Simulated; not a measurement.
System: AgF, space group Fm-3m (No. 225).

Starting cell:
```
Ag F
1.0
     0.00000    2.46000    2.46000
     2.46000    0.00000    2.46000
     2.46000    2.46000    0.00000
Ag F
1 1
Direct
  0.00000 0.00000 0.00000
  0.50000 0.50000 0.50000
```

One of the inputs:
```
crystal:
  lattice:
    - [0.0, 2.46, 2.46]
    - [2.46, 0.0, 2.46]
    - [2.46, 2.46, 0.0]
  atoms:
    - { symbol: Ag, position: [0.0, 0.0, 0.0] }
    - { symbol: F, position: [0.5, 0.5, 0.5] }
kpoints:
  mp_grid: { grid: [11, 11, 11] }
  band_path:
    path:
      - [0.0, 0.0, 0.0]
      - [0.5, 0.0, 0.5]
      - [0.625, 0.25, 0.625]
      - [0.375, 0.375, 0.75]
      - [0.0, 0.0, 0.0]
      - [0.5, 0.5, 0.5]
      - [0.5, 0.25, 0.75]
      - [0.5, 0.0, 0.5]
    npoints: 14
scf:
  occupations: { method: fermi_dirac, width: 0.02 }
hamiltonian:
  xc: pbe
  pseudopotentials: { kind: all_electron, lapw: { basis_error: 0.001 } }
output:
  forces: true
  stress: true
  eigenvalues: true
  fatbands: true
  populations: true
  dos: { projected: true, de: 0.2, e_range: [-14, 8] }
```

Run as:
```bash
dft run input.yaml --threads 1 --pin off --max-ram 2048MiB --backend cpu --events-out ev --progress --plain --runs-dir out
```

Method: periodic Kohn-Sham DFT of a crystal at fixed atoms, scaled to the stated factor times the given cell; pressure positive in compression, energy less spherical unpolarised free atoms. Level: PBE.

method all-electron LAPW; relativity scalar; k mesh 11×11×11; occupations Fermi–Dirac; smearing width 0.02 eV; basis error target 1 (meV/atom); nucleus Gaussian.

V(given) is 14.89 Å³/atom.

Predict the energy less free atoms and pressure against V/V(given). The V/V(given) takes the values 0.941, 0.970, 1.000, 1.030, 1.060.

The energy less free atoms falls from −3.1545 eV/atom at V/V(given) 0.941 to −3.2040 eV/atom at 1.060. The pressure falls from 9.860 GPa at V/V(given) 0.941 to 0.203 GPa at 1.060.

| V/V(given) | energy less free atoms (eV/atom) | pressure (GPa) |
| --- | --- | --- |
| 0.941 | −3.1545 | 9.860 |
| 0.970 | −3.1771 | 6.796 |
| 1.000 | −3.1924 | 4.211 |
| 1.030 | −3.2010 | 2.019 |
| 1.060 | −3.2040 | 0.203 |

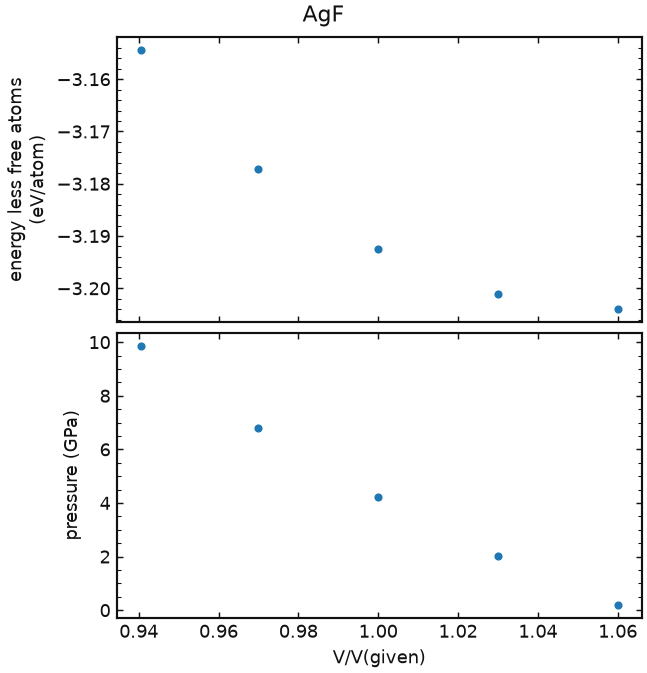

Note: the volumes run don't bracket the minimum of the energy, so any equilibrium value is extrapolated.

Cost: 5 timed runs behind this (inputs of 2 atoms) took 9.9 to 20 s of wall time each (median 10 s), on one thread of Intel Xeon Platinum 8259CL (Skylake/Cascade Lake). The hosts were shared, so the times are rough. The program was a development build.
